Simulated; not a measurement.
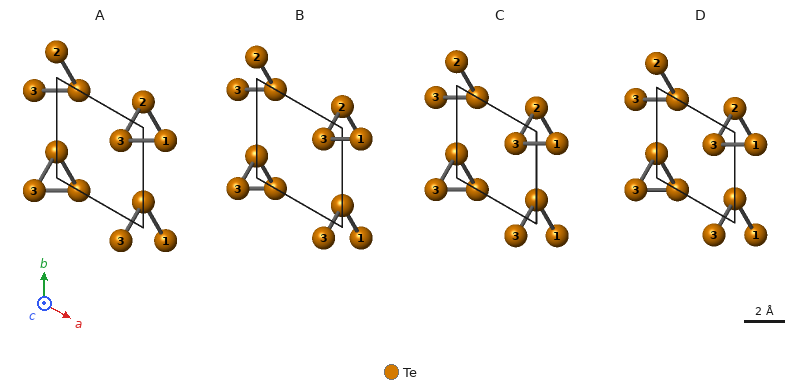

4 geometries from one relaxation of solid Te (a generated structure, set up in P3_121) (coarse preliminary run), in shuffled order. Style: ball-and-stick. Shown: the cell of the calculation, along the c axis.

Case: Se → Te on all its sites, cell and atoms relaxed.

Level of theory: DFT PBE, scalar-relativistic, plane waves, PAW. Set-up: plane-wave cutoff 420 eV; k-point mesh 6 × 6 × 4; occupations gaussian; smearing width 0.1 eV; no spin polarisation; cell and atoms relaxed; force threshold 0.05 eV/Å; at most 60 steps.

**Order the frames from highest to lowest energy.**

B, A, C, D. They are steps 0, 1, 3, 7, at +0.478 eV per cell of the calculation, +0.203 eV per cell of the calculation, +13.5 meV per cell of the calculation relative to the last. The largest moves relative to the cell, 0.22 Å, are those of Te1, Te2 and Te3. Te2 goes along +b. Cell: a = b 4.970 → 4.535 Å (−8.8 %), c 5.539 → 5.950 Å (+7.4 %). Volume −10.6 %. Among the contacts that change: Te1–Te2 3.931 → 3.525 Å, Te1–Te2 (another image) 2.636 → 2.886 Å. The space group stays P3_121 (No. 152). The energy falls by 0.478 eV per cell of the calculation in 5 accepted moves (7 points after the start). The largest force component goes from 2 to 0.0055 eV/Å. Pressure: 5.90 GPa at the start and −0.05 GPa at the end. The line search rejected the trial step at point 4 of the run, counted from 0. The SCF was repeated once at an unchanged geometry on a basis and grid sized afresh for the cell, which shifted the energy by 1.0 meV per cell of the calculation at most. The run took 62 s on 1 thread of Arm Neoverse V1, on a shared host, peak memory 0.35 GiB.
